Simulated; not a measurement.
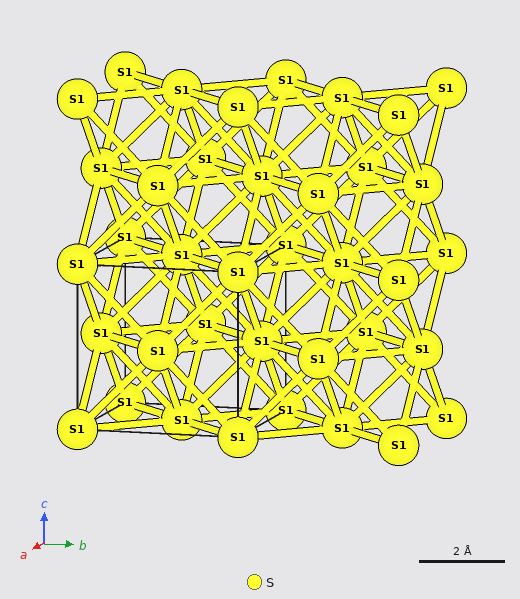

The starting point is a symmetric starting cell of S. Style: ball-and-stick. Shown: the conventional cell (4 times the calculation's cell), repeated 1 × 2 × 2 with one cell outlined, slightly off an axis. Lengths and directions refer to the drawn axes.

Computed with an electronic-structure code, DFT PBE, scalar-relativistic, plane waves, PAW. (plane-wave cutoff 420 eV; k-point mesh 15 × 15 × 15; occupations gaussian; smearing width 0.1 eV; no spin polarisation)

Change: The cell is strained by −7.0 % along [1 1 1] and +11.0 % across it (volume +14.5 %), the atoms keeping their fractional coordinates. No relaxation follows. The starting cell wasn't computed here and needn't be at equilibrium, so the pressure needn't be due to the change alone.

What is the effect?

Answer. Near-neighbour distances before and after: S–S 2.820 → 2.802 to 3.130 Å. The space group (tolerance 0.01 Å) goes from Fm-3m (No. 225) to R-3m (No. 166). The pressure is −7.8 GPa (not all of it need come from the change, since the unchanged cell can be under pressure at this level too). The principal stresses (compression positive) are −25.2 GPa along [1 1 1] and 1.0 GPa across it. All forces vanish by symmetry.

The changed structure in the same view:

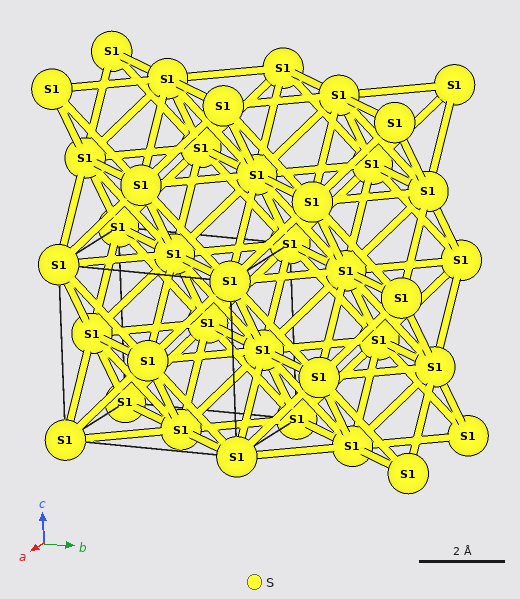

The PBE single point behind this took 2.3 s of wall time on one thread (processor not recorded). The program was a development build.
